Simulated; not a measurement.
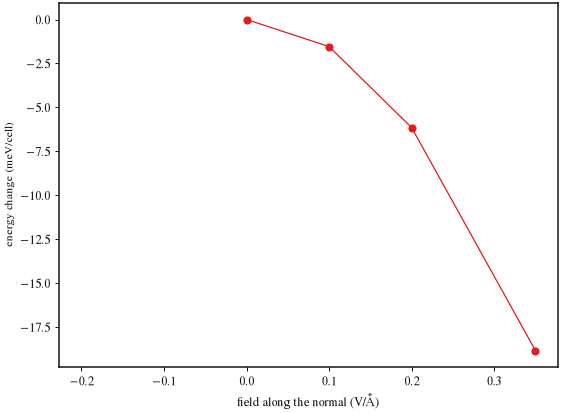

The picture above shows the energy change against field along the normal for SnS₂ (a slab or sheet, periodic in two directions).

Starting cell:
```yaml
crystal:
  lattice:
    - [3.66478, 0.00000, 0.00000]
    - [-1.83239, 3.17380, 0.00000]
    - [0.00000, 0.00000, 31.91229]
  atoms:
    - { symbol: S, position: [0.33333, 0.66667, 0.45349] }
    - { symbol: Sn, position: [0.00000, 0.00000, 0.50000] }
    - { symbol: S, position: [0.66667, 0.33333, 0.54651] }
```

Computed with an electronic-structure code: a free-standing sheet in an external electric field along +c, atoms held, the sheet is isolated along c, plane waves with PAW datasets, Γ-centred k mesh. Level: PBE with D3(BJ), no spin polarisation.

| setting | value |
| --- | --- |
| wave cutoff | 420 eV |
| k mesh | 9×9×1 |
| occupations | Gaussian |
| smearing width | 0.02 eV |
| cell kind | slab |
| boundary | isolated |

The point at field along the normal −0.20 V/Å is left out of the plot. What does the calculation give there?

| field along the normal (V/Å) | energy change (meV/cell) |
| --- | --- |
| −0.20 | −6.15 |

Note: odd k mesh can miss points on the zone edge.

Run times: 4 timed runs behind this (PBE+D3(BJ) single point; inputs of 3 atoms) took 32 to 33 s of wall time each, on one thread (processor not recorded). The program was a development build.
